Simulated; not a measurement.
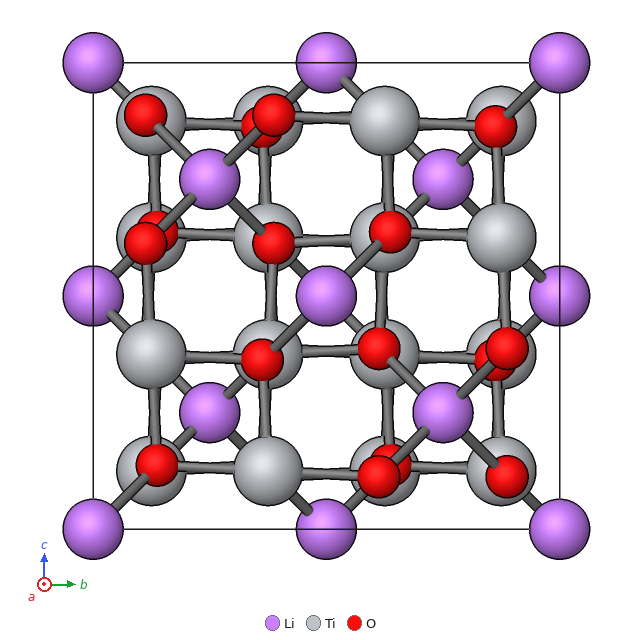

A ball-and-stick rendering, viewed along the a axis. Lines trace the edges of the conventional unit cell.

The box has a = 8.39 Å, b = 8.39 Å, c = 8.39 Å, α = 90.00°, β = 90.00°, γ = 90.00°.

The composition is LiTi2O4.

**To which lattice type does it belong?**

Face-centred cubic.

**What are the neighbours of Ti?**

Each Ti has six O in a distorted octahedral arrangement at about 2.0 Å. Some metal-metal contacts may not be counted.

**What lies around Li?**

Four O in a tetrahedral arrangement at about 2.0 Å. Some metal-metal contacts may not be counted.

**In how many dimensions do the bonds extend?**

The bonds build a three-dimensional framework.

Its origin is a structure as deposited in the Crystallography Open Database. Atoms and cell were optimised with DFT r2SCAN, scalar-relativistic, plane waves, PAW.

The r2SCAN cell relaxation behind this (14 atoms in its input) took 5.5 min of wall time on one thread of Arm Neoverse V2, with a peak memory of 1.1 GiB. The host was shared with other jobs. The program was a development build.
